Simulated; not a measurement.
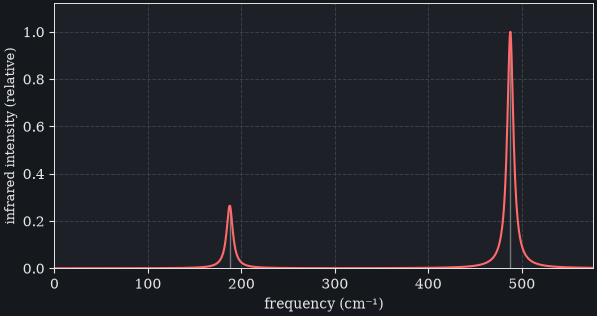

Calculation: infrared-active and silent optical phonons at the zone centre of an insulator with atoms at rest in the given cell, intensity summed over the level, zero macroscopic field, imaginary frequencies are negative; PAW. Level: LDA, no spin polarisation.

- wave cutoff: 420 eV
- k mesh: 6×6×6
- occupations: fixed
- pressure: 0 GPa

The given structure:
```xyz
4
Lattice="3.9729 0.0000 0.0000 0.0000 3.9729 0.0000 0.0000 0.0000 3.9729" Properties=species:S:1:pos:R:3 pbc="T T T"
Sc    0.0000    0.0000    0.0000
F     1.9864    0.0000    0.0000
F     0.0000    1.9864    0.0000
F     0.0000    0.0000    1.9864
```

Caption: Infrared spectrum of the zone-centre phonons for ScF₃, space group Pm-3m (No. 221). Lines are broadened by Lorentzians of 8 cm⁻¹ full width; the spectrum is scaled to its strongest line. These are zero-field (TO) frequencies; inactive modes don't show.

The strongest infrared line is at 487.7 cm⁻¹, followed by 187.5 (27 % of it).

Run time: a run of the LDA phonon calculation behind this took 58 s of wall time on one thread of Arm Neoverse V1, with a peak memory of 0.63 GiB. The host was shared, so the time is rough. The program was a development build.
